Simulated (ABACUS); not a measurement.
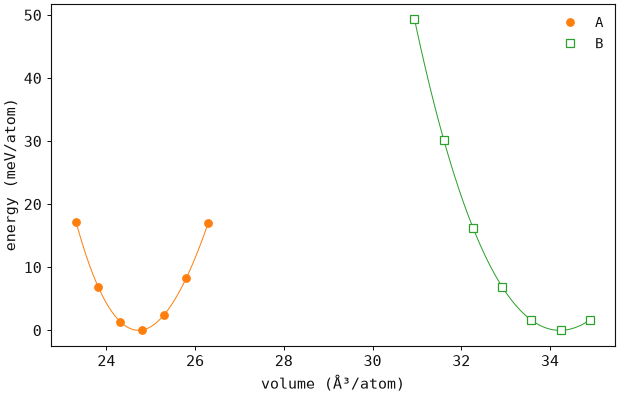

The figure compares two calculations of the energy against volume, each curve from its own zero. The first is for CdS, space group F-43m (No. 216).

The cell holds 2 atoms.

Calculation (ABACUS 3.10.1): DFT in plane waves or numerical atomic orbitals with pseudopotentials, no spin polarisation; energies at scaled volumes of the given cell, shape and fractions fixed, counted from the fit's minimum, third-order Birch-Murnaghan fit. Level: PBEsol.

- k mesh: 8×8×8
- occupations: Fermi–Dirac
- smearing width: 0.05 eV
- potentials: PseudoDojo NC SR 0.4.1 PBEsol standard
- wave cutoff: 1401 eV
- density cutoff: 5606 eV
- program settings: basis pw

In the second, S is replaced by Te on all its sites, which gives CdTe in the same structure. The second calculation uses k mesh 7×7×7.

> Which of A and B is the second calculation, and what did the change do?

B. The equilibrium volume rises from 24.73 to 34.23 Å³/atom (+38 %) and the bulk modulus falls from 61.4 to 41.4 GPa (−33 %).

V0 and the bulk modulus come from third-order Birch–Murnaghan fits.

Time and hardware: 16 timed runs behind this (PBEsol equation of state; inputs of 2 atoms) needed 9.5 s to 3.7 min of wall time each (median 29 s), on 4 MPI ranks of Intel Xeon 6975P-C (Granite Rapids) or Intel Xeon Platinum 8259CL (Skylake/Cascade Lake). Launch command: `OMP_NUM_THREADS=1 mpirun -np 4 abacus > log`. The hosts were shared with other jobs.
